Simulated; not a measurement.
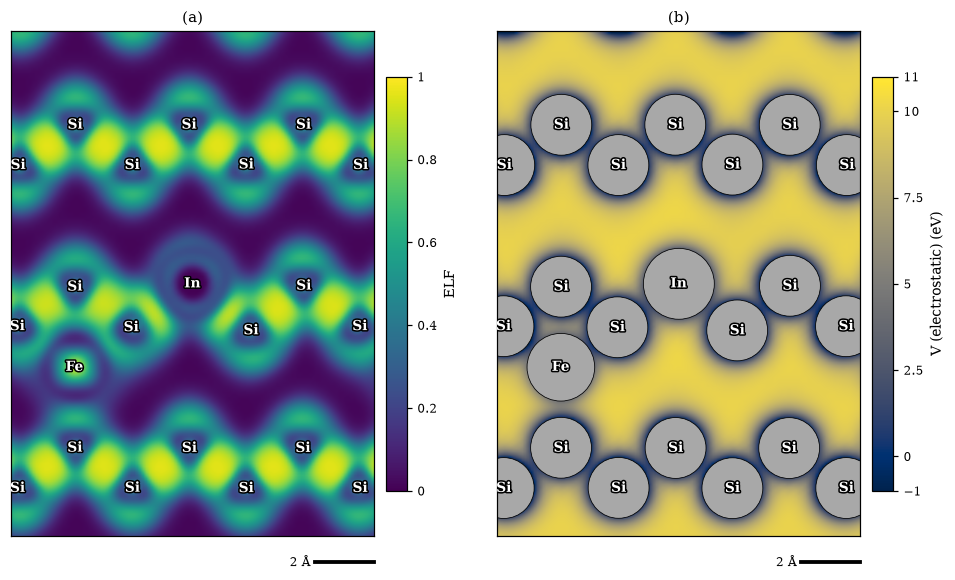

InFeSi$_{53}$ (cell charge +1, with a compensating background) (cell with a defect). (a) electron localisation function; (b) electrostatic potential energy of an electron on the (101̄) plane of the calculation cell. Grey discs cover the atomic cores in the potential map.

Computed without spin polarisation.

Computed with DFT PBE, scalar-relativistic, plane waves, PAW.

Core electrons are frozen (PAW), and the valence fields are smoothed inside the atomic spheres.

Interpret the plot.

Atoms in the plane: In, Si and Fe.
Si–Si (2.35 Å): the ELF peaks at about 0.90 between the atoms.
Fe–Si (2.34 Å): the ELF peaks at about 0.65 in the valence shell of Si, 0.9 Å from its nucleus, and is about 0.45 at the midpoint.
In–Si (2.53 Å): the ELF peaks at about 0.90 in the valence shell of Si, 0.9 Å from its nucleus, and is about 0.60 at the midpoint.
Si–Si (2.35 Å): the ELF peaks at about 0.90 between the atoms.
Fe–Si (2.39 Å): the ELF peaks at about 0.60 in the valence shell of Si, 0.9 Å from its nucleus, and is about 0.40 at the midpoint.
The features right at Fe lie inside the PAW spheres, where the map follows smoothed inner orbitals and isn't to be read closely.
Outside the cores the potential energy rises away from the atoms and is highest about 2.3 Å from the nearest atoms; its zero is arbitrary.

The PBE relaxation behind this (55 atoms in its input) needed 2.4 min (wall time) on 4 threads of virtual AMD Turin (Zen 5), with a peak memory of 5 GiB. The command was `dft run input.yaml --threads 4 --pin off --max-ram 10240MiB --backend cpu --events-out ev --progress --plain --runs-dir out`. The host was shared, so the time is rough. The program was a development build.
